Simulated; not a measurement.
Given this structure:

```cif
data_structure
_symmetry_space_group_name_H-M 'P 1'
_symmetry_Int_Tables_number 1
_cell_length_a 3.5143
_cell_length_b 3.5143
_cell_length_c 3.4617
_cell_angle_alpha 90.000
_cell_angle_beta 90.000
_cell_angle_gamma 90.000
_cell_volume 42.75
loop_
_atom_site_label
_atom_site_type_symbol
_atom_site_fract_x
_atom_site_fract_y
_atom_site_fract_z
_atom_site_occupancy
Lu1 Lu 0.50000 0.50000 0.50000 1
Au1 Au 0.00000 0.00000 0.00000 1
```

### What does this file describe?

The stoichiometry is LuAu. Strictly the space group is P4/mmm (No. 123, within 0.01 Å). It is a distorted form of a primitive cubic structure, space group Pm-3m (No. 221) within 0.25 Å: caesium chloride (CsCl, B2) type. There are 2 atoms in the cell: 1 Lu, 1 Au.

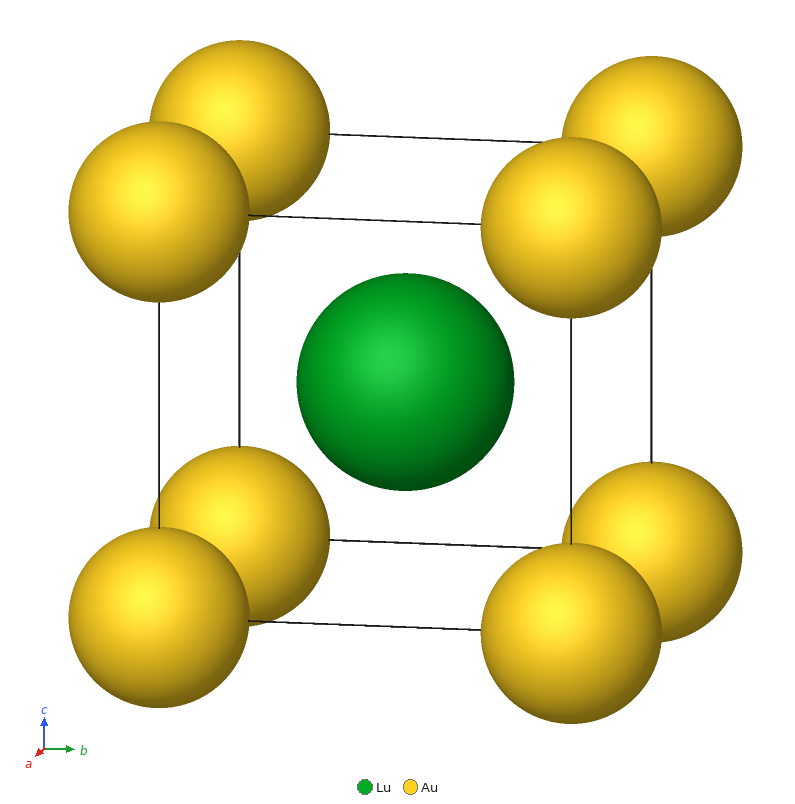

View slightly off an axis, drawn as a spheres-only model. The parallelepiped is the unit cell. Colours: lutetium green, gold yellow.

Starting structure: a structure listed in the Materials Project. The cell was then strained or its atoms displaced on purpose. The program was used for an electronic-structure calculation on it.

Run time: the run behind this (2 atoms in its input) needed 11 s of wall time on one thread (processor not recorded). The program was a development build.
